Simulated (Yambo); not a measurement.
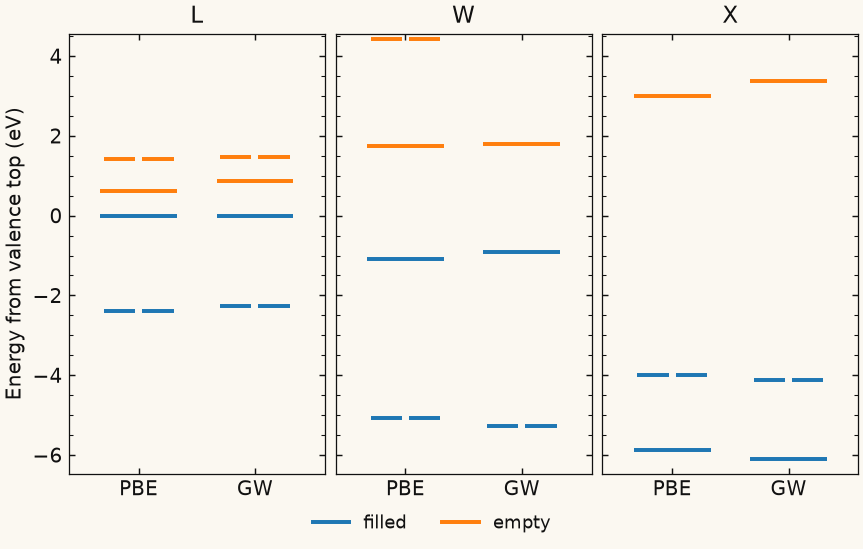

Levels at L, W and X in PBE and in GW, each set counted from its own valence top. Only the states that were corrected are drawn, so degenerate partners can be missing.

System: rocksalt SnS, space group Fm-3m (No. 225), 2 atoms in the primitive cell; cubic a = 5.800 Å. Starting point: PBE, PseudoDojo 0.4.1 SR PBE standard, no spin polarisation, no spin-orbit coupling, 4×4×4 k mesh, 980 eV cutoff, fixed occupations (Yambo 5.3.0). Many-body step: GW with frequency dependence of W plasmon pole, bands in the response 110, bands in the self-energy 110, cutoff of the response matrix 6 Ry and cutoff of exchange and Vxc 72 Ry.

Q: By how much does the gap open?

A: Over the k points that were corrected, the smallest gap goes from 0.62 eV in PBE (direct at L) to 0.88 eV in GW (direct at L), a change of +0.26 eV (+41 %).

Q: What are the quasiparticle weights at the band edges?

A: The quasiparticle weight (renormalisation factor) lies between 0.75 and 0.81 for the top filled and first empty levels.

Q: Is the correction a rigid shift of the empty levels?

A: Counted from the valence top, the lowest empty level moves by +0.26 eV at L, +0.06 eV at W and +0.36 eV at X; over the 8 points that were corrected the shifts run from +0.06 to +0.36 eV: a spread of 0.30 eV on a mean of 0.20 eV, so one scissor shift doesn't describe this level. The top filled level also moves against the valence top, by +0.17 eV at W.

```csv
k point,PBE direct gap (eV),GW direct gap (eV)
L,0.62,0.88
W,2.82,2.72
X,7.00,7.48
```

The k mesh is coarse (spacing up to 0.47 Å⁻¹), so the values aren't converged. The potentials hold a filled d shell without the s and p states of that shell, which can shift GW and Hartree-Fock gaps by tenths of an eV. Between passes the levels were reset to the linearisation about the Kohn-Sham level, since this version mixes two points of expansion; the levels printed in its table differ. Spin-orbit coupling is left out, which matters for Sn. The usual form of SnS is layered orthorhombic. Bands, cutoffs and mesh are finite, so these values aren't at the basis limit.

The Yambo run behind this (2 atoms in its input) took 6.9 min of wall time on one thread of Arm Neoverse V2. The host was shared with other jobs, which can slow a run. The ground-state run before it isn't counted.
